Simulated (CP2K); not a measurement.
# A series of single points on Hf

System: Hf (1 atom in the cell).
Method: Kohn-Sham DFT of a periodic cell, r2SCAN, GTH-SCAN with UZH-TZVP basis, no spin polarisation (CP2K 2026.2).

The 6 runs differ only in the geometry, by an even scaling of the cell at fixed fractional positions. The structure derives from an entry of the Crystallography Open Database.

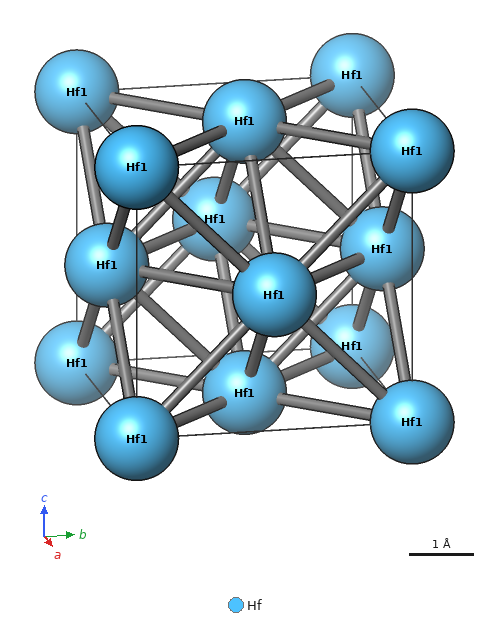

Figure 1. The structure of run 4 (ball-and-stick view of the cell 4 times as large as that of the calculation, set on its symmetry axes, seen slightly off an axis; atoms are numbered from 1 in the order of the input). An atom can appear more than once, as a periodic image.

**Input of run 4**
```
&GLOBAL
  PROJECT hf_eos
  RUN_TYPE ENERGY_FORCE
  PRINT_LEVEL LOW
&END GLOBAL
&FORCE_EVAL
  METHOD QS
  STRESS_TENSOR ANALYTICAL
  &DFT
    BASIS_SET_FILE_NAME BASIS_MOLOPT_UZH
    POTENTIAL_FILE_NAME POTENTIAL_UZH
    WFN_RESTART_FILE_NAME previous-RESTART.kp
    &MGRID
      CUTOFF 675
      REL_CUTOFF 60
      NGRIDS 4
    &END MGRID
    &QS
      METHOD GPW
      EPS_DEFAULT 1.0E-10
    &END QS
    &KPOINTS
      SCHEME MONKHORST-PACK 10 10 10
      GAMMA_CENTERED T
      SYMMETRY T
      SYMMETRY_BACKEND SPGLIB
    &END KPOINTS
    &SCF
      SCF_GUESS RESTART
      EPS_SCF 1.0E-6
      MAX_SCF 100
      ADDED_MOS 11
      CHOLESKY OFF
      EPS_EIGVAL 1.0E-7
      &DIAGONALIZATION ON
        ALGORITHM STANDARD
      &END DIAGONALIZATION
      &MIXING ON
        METHOD BROYDEN_MIXING
        ALPHA 0.4
        BETA 1.5
        NBUFFER 8
      &END MIXING
      &SMEAR ON
        METHOD FERMI_DIRAC
        ELECTRONIC_TEMPERATURE 300.56
      &END SMEAR
    &END SCF
    &XC
      &XC_FUNCTIONAL
        &MGGA_X_R2SCAN
        &END MGGA_X_R2SCAN
        &MGGA_C_R2SCAN
        &END MGGA_C_R2SCAN
      &END XC_FUNCTIONAL
    &END XC
    &PRINT
      &KPOINTS ON
      &END KPOINTS
      &MULLIKEN ON
      &END MULLIKEN
      &MO ON
        ENERGIES T
        OCCUPATION_NUMBERS T
        &EACH
          QS_SCF 0
        &END EACH
        ADD_LAST NUMERIC
      &END MO
    &END PRINT
  &END DFT
  &SUBSYS
    &CELL
      ABC 3.1603464635 3.1603464634 3.1603464635
      ALPHA_BETA_GAMMA 60.0000000007 60.0000000008 60.0000000003
      PERIODIC XYZ
    &END CELL
    &COORD
      SCALED
      Hf  0.0000000000 0.0000000000 0.0000000000
    &END COORD
    &KIND Hf
      BASIS_SET TZVP-MOLOPT-SCAN-GTH-q12
      POTENTIAL GTH-SCAN-q12
    &END KIND
    &PRINT
      &ATOMIC_COORDINATES ON
      &END ATOMIC_COORDINATES
      &CELL ON
      &END CELL
    &END PRINT
  &END SUBSYS
  &PRINT
    &FORCES ON
    &END FORCES
    &STRESS_TENSOR ON
    &END STRESS_TENSOR
  &END PRINT
&END FORCE_EVAL
```

Command:
```bash
OMP_NUM_THREADS=1 cp2k.psmp -i hf_eos.inp -o hf_eos.out
```

Run 5 has the same physical settings and fractional positions; its lattice vectors (Å) are:
```
   3.180869    0.000000    0.000000
   1.590434    2.754713    0.000000
   1.590434    0.918238    2.597168
```

**Results, with one run withheld**

| run | volume per atom (Å³) | free energy per atom, from the lowest run given (meV) | pressure (GPa) |
| --- | --- | --- | --- |
| 1 | 20.569 | 17.76 | 5.84 |
| 2 | 21.007 | 5.44 | 3.21 |
| 3 | 21.444 | 0.00 | 0.81 |
| 4 | 22.320 | 6.92 | −3.18 |
| 5 | 22.757 | ? | ? |
| 6 | 23.195 | 33.27 | −6.32 |

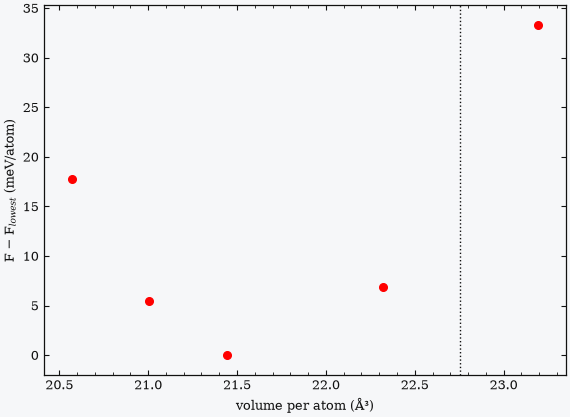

Figure 2. Free energy per atom of the runs given; the dotted line marks run 5.

What should run 5 give?

A cubic polynomial in V^(−2/3) (the Birch–Murnaghan form), fitted to the 5 runs given, misses them by at most 0.01 meV per atom. With x = V^(−2/3) − 0.12864 Å⁻², it reads F = −0.33102 − 513.31 x + 9.6612e+05 x² + 3.0978e+06 x³ (meV per atom). At run 5 it gives 17.92 meV per atom, and the run itself gives 17.94. The slope of the fit gives a pressure −dF/dV of −4.86 GPa there, and the run prints −4.86 GPa. The fit has its minimum at 21.607 Å³ per atom, where V d²F/dV² gives 106 GPa: the bulk modulus at this level, since symmetry fixes the shape and the positions.

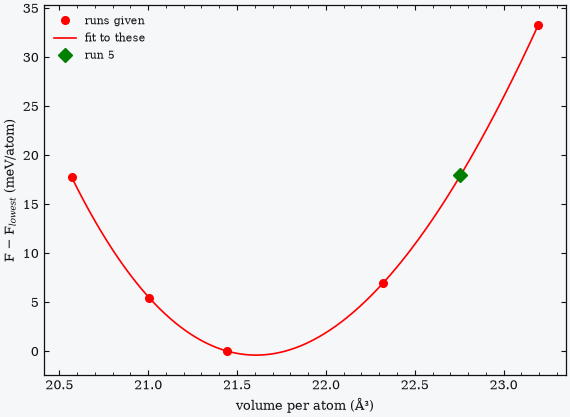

Figure 3. The fit and the withheld run.

**Some lines of the output (run 5)**
```
[...]
 CELL_REF| Volume [angstrom^3]:                                        22.757380
                        Smear method:                                FERMI_DIRAC
  Step     Update method      Time    Convergence         Total energy    Change
  Fermi energy:                                                 0.35778320945854
  Total energy:                                               -49.48423328290070
  Total energy (extrapolated to T->0):                        -49.48417796444706
 MO| E(Fermi):            0.357783 a.u.          9.735776 eV
 MO| Band gap:            0.087170 a.u.          2.372013 eV
 MO| Band gap:            0.129370 a.u.          3.520343 eV
 MO| Band gap:            0.137728 a.u.          3.747777 eV
 MO| Band gap:            0.105165 a.u.          2.861684 eV
 MO| Band gap:            0.064369 a.u.          1.751573 eV
 MO| Band gap:            0.063849 a.u.          1.737408 eV
 MO| Band gap:            0.093501 a.u.          2.544288 eV
```

Notes: Spin–orbit coupling is left out, which matters for Hf.

Cost: 6 timed runs behind this (r2SCAN single point) needed 2.4 to 2.8 min of wall time each (median 2.7 min), on one thread of Arm Neoverse N1. The hosts were shared with other jobs.
